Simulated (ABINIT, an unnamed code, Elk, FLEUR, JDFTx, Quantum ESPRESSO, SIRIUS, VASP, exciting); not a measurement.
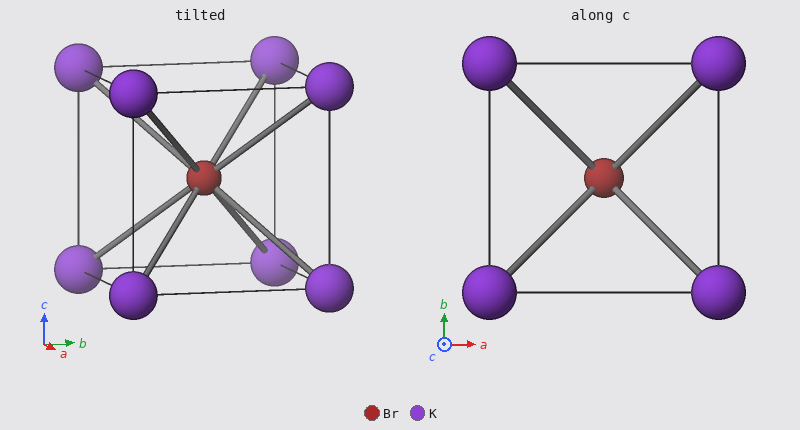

KBr, caesium chloride (CsCl, B2) type, space group Pm-3m (No. 221), a = 4.043 Å, b = 4.043 Å, c = 4.043 Å, α = 90.00°, β = 90.00°, γ = 90.00°. The figure gives a ball-and-stick picture of the atoms, viewed slightly off an axis and along the c axis. The wireframe shows the conventional unit cell. The cell is a structure listed in the Materials Project. Other forms of this composition are known.

One fixed geometry in nine programs or potential sets. Alike in all runs: functional PBE; k mesh 7 × 7 × 7 on the run's cell of 2 atoms; occupations fermi-dirac, width 0.05 eV; no spin polarisation; no spin-orbit coupling. A dash marks a pressure that wasn't computed or isn't reliable.

| program | gap (eV) | pressure (GPa) |
| --- | --- | --- |
| Quantum ESPRESSO (SSSP 1.3 efficiency) | 3.89 | -0.1 |
| ABINIT (JTH PAW PBE v2.0) | ? | ? |
| JDFTx (PseudoDojo 0.5 standard) | 3.89 | -0.1 |
| VASP (PBE potentials, release 64 Br, K_sv) | 3.89 | 0.0 |
| FLEUR (all-electron) | 3.89 | - |
| Elk (all-electron) | 3.89 | - |
| SIRIUS (PseudoDojo 0.4.1 standard) | 3.89 | -0.1 |
| unnamed-code LAPW (all-electron) | 3.89 | -0.1 |
| exciting (all-electron) | 3.90 | - |

> What does ABINIT (JTH PAW PBE v2.0) give?

A gap of 3.88 eV and a pressure of 0.0 GPa. The other rows span 3.89 to 3.90 eV and -0.1 to 0.0 GPa.

> Is this cell larger or smaller than the equilibrium cell of this functional?

Neither by much: all pressures given lie within 0.3 GPa of zero (-0.1 to 0.0 GPa), near the error of finite cutoffs.

Gaps are the least found on the k-mesh; a mesh with odd divisions misses some points on the zone boundary, so where the band edges lie there the true gap is smaller. Plane-wave pressures hold the error of each finite cutoff.

Notes on single rows: JDFTx (PseudoDojo 0.5 standard): the empty levels aren't tightly converged.

How long it took:

- Quantum ESPRESSO: started by `OMP_NUM_THREADS=1 pw.x -in pw.in > pw.out`.
- ABINIT: started by `abinit run.abi > log 2>&1`.
- JDFTx: started by `jdftx -c 1 -i KBr.in -o KBr.out`.
- VASP: started by `mpirun -np 1 vasp_std > vasp.out`.
- FLEUR: started by `inpgen -f crystal.txt -profile fastHighL; fleur_MPI`.
- Elk: started by `OMP_NUM_THREADS=4 elk`.
- unnamed code: 3.2 s of wall time on 1 thread of an Arm Neoverse V1, started by `dft run input.yaml --threads 1 --pin off --max-ram 2560MiB --backend cpu --events-out ev --progress --plain --runs-dir out`.
- exciting: started by `OMP_NUM_THREADS=1 exciting_smp`.

Each run was timed once on a host shared with other jobs, which can slow it. A time includes anything else that the run computed. The unnamed code was a development build. The version of Quantum ESPRESSO was 7.5.
